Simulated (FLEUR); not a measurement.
System: Tc (space group P6_3/mmc).

Method: all-electron LAPW DFT, no spin polarisation; energies at scaled volumes of the given cell, shape and fractions fixed, counted from the fit's minimum, third-order Birch-Murnaghan fit (FLEUR MaX-R8.1 (later development tree)). All runs: no spin polarisation.

| setting | value |
| --- | --- |
| k mesh | 11×11×6 |
| occupations | Fermi–Dirac |
| smearing width | 0.05 eV |
| potentials | all electron |

Describe the result: the energy against volume, with one curve for each functional. The cases: RPBE; AM05; SCAN; WC.

The fitted equilibrium volumes, smallest first, are AM05 13.919, SCAN 14.078, WC 14.095, RPBE 14.624 Å³/atom. The fitted bulk moduli, smallest first, are RPBE 286.1, WC 323.3, AM05 329.9, SCAN 331.8 GPa.

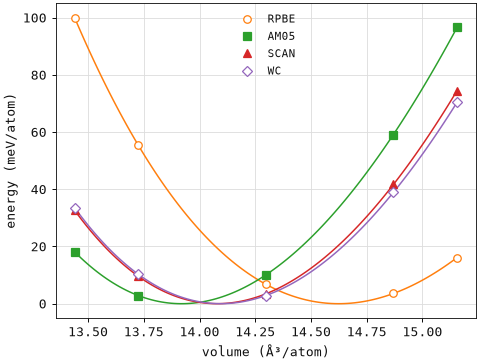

Keep in mind: the atomic fractions, and in a volume scan the shape, are frozen while scaling, which makes layered, chain and framework solids too stiff.
